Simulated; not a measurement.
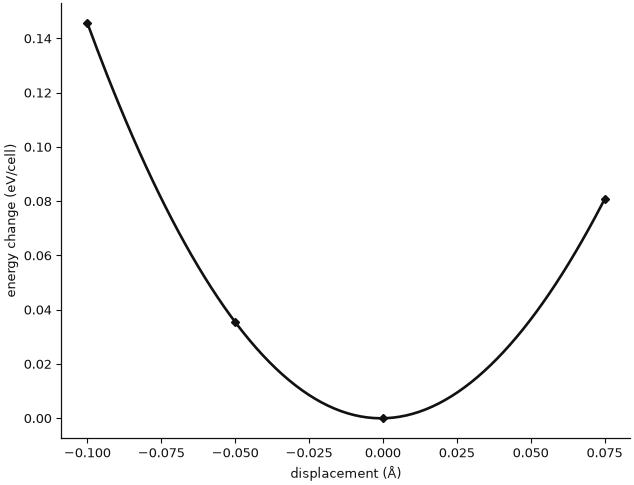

The figure shows the energy change against displacement for TaO₂, space group P4_2/mnm (No. 136).

Starting cell:
```xyz
6
Lattice="4.9685 0.0000 0.0000 0.0000 4.9685 0.0000 0.0000 0.0000 2.8457" Properties=species:S:1:pos:R:3 pbc="T T T"
Ta    0.0000    0.0000    1.4229
Ta    2.4842    2.4842    0.0000
O     3.5553    1.4132    1.4229
O     1.4132    3.5553    1.4229
O     1.0711    1.0711    0.0000
O     3.8974    3.8974    0.0000
```

Computed with an electronic-structure code: all atoms of one element of a crystal moved along a line, all else fixed, by plane-wave density functional theory with PAW datasets, free energies less that of the undisturbed cell; scalar-relativistic. Level: r2SCAN, no spin polarisation.

wave cutoff 500 eV; k mesh 10×10×16; occupations Gaussian; smearing width 0.15 eV; k shift (0, 0, 0) (mesh steps); start relaxed; moved element Ta; direction (−0.7071, 0.7071, 0) (Cartesian unit vector).

Does the undistorted structure sit at the bottom of the curve?

Answer. Yes: the energy rises on both sides of the starting structure, which is therefore a minimum along this path.

Run times: 4 of the runs behind this (r2SCAN single point; inputs of 6 atoms) took 73 s to 2.4 min of wall time each, on one thread of Arm Neoverse V2. Launch command: `dft run input.yaml --threads 1 --pin off --max-ram 2560MiB --backend cpu --events-out ev --progress --plain --runs-dir out`. The hosts were shared with other jobs. The program was a development build.
